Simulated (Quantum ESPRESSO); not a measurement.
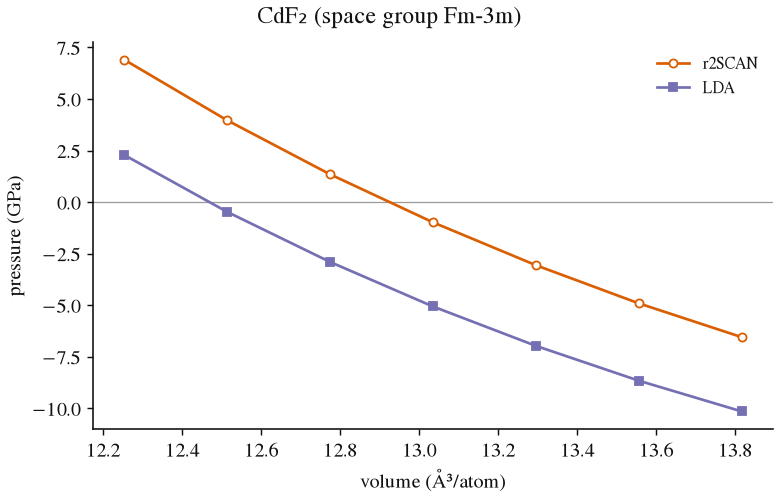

The plot gives the computed pressure against volume, with one curve for each functional, for CdF₂ (space group Fm-3m).

Calculation (Quantum ESPRESSO 7.5): plane-wave DFT, no spin polarisation; energies at scaled volumes of the given cell, shape and fractions fixed, counted from the fit's minimum, third-order Birch-Murnaghan fit. All runs: no spin polarisation.

occupations Fermi–Dirac; smearing width 0.05 eV.

Settings that differ: r2SCAN: density cutoff 4790 eV, wave cutoff 1200 eV, k mesh 4×4×4, potentials SG15-PBE-1.2; LDA: density cutoff 4900 eV, wave cutoff 612 eV, k mesh 9×9×9, potentials GBRV-1.5-LDA.

Tabulate the plotted points.

r2SCAN:
| volume (Å³/atom) | pressure (GPa) |
| --- | --- |
| 12.25 | 6.91 |
| 12.51 | 3.97 |
| 12.77 | 1.35 |
| 13.03 | −0.98 |
| 13.30 | −3.06 |
| 13.56 | −4.91 |
| 13.82 | −6.55 |

LDA:
| volume (Å³/atom) | pressure (GPa) |
| --- | --- |
| 12.25 | 2.29 |
| 12.51 | −0.47 |
| 12.77 | −2.90 |
| 13.03 | −5.06 |
| 13.30 | −6.97 |
| 13.56 | −8.66 |
| 13.82 | −10.15 |

Note: coarse k mesh (r2SCAN); potentials made for another functional (r2SCAN).

Run times: 16 timed runs behind this (inputs of 3 atoms) needed 7.1 s to 3.8 min of wall time each (median 31 s), on 2 to 4 MPI ranks of Arm Neoverse V2 or Intel Xeon 6975P-C (Granite Rapids). The hosts were shared with other jobs.
